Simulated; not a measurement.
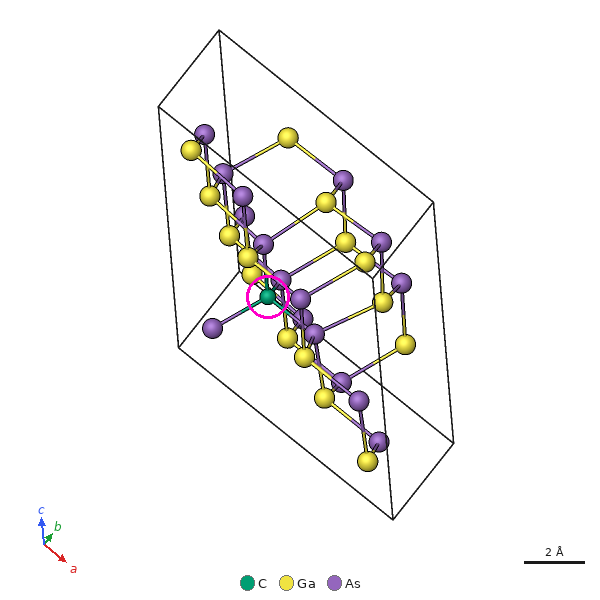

This ball-and-stick model is shown slightly off an axis. The supercell is drawn as a box. The host is GaAs, in a cell of 32 sites, and the cell is neutral. A ring marks the defect's site.

Identify the point defect.

Carbon on a gallium site (a substitutional impurity). It is bonded to four As in a tetrahedral arrangement at about 2.1 Å.

Method used: DFT PBEsol, scalar-relativistic, plane waves, PAW. It ran with a kinetic-energy cutoff of 420 eV, 3×3×3 k-points, Gaussian smearing of 0.02 eV, collinear spins.

Is there a net moment in the defective cell?

No net moment in this solution.

The atoms were relaxed in the host's cell with DFT PBEsol, scalar-relativistic, plane waves, PAW.

Timing: the PBEsol relaxation behind this (32 atoms in its input) took 27 min on 4 threads of Intel Xeon at 2.7 GHz, with a peak memory of 5.9 GiB. The machine was shared, and the program was a development build.
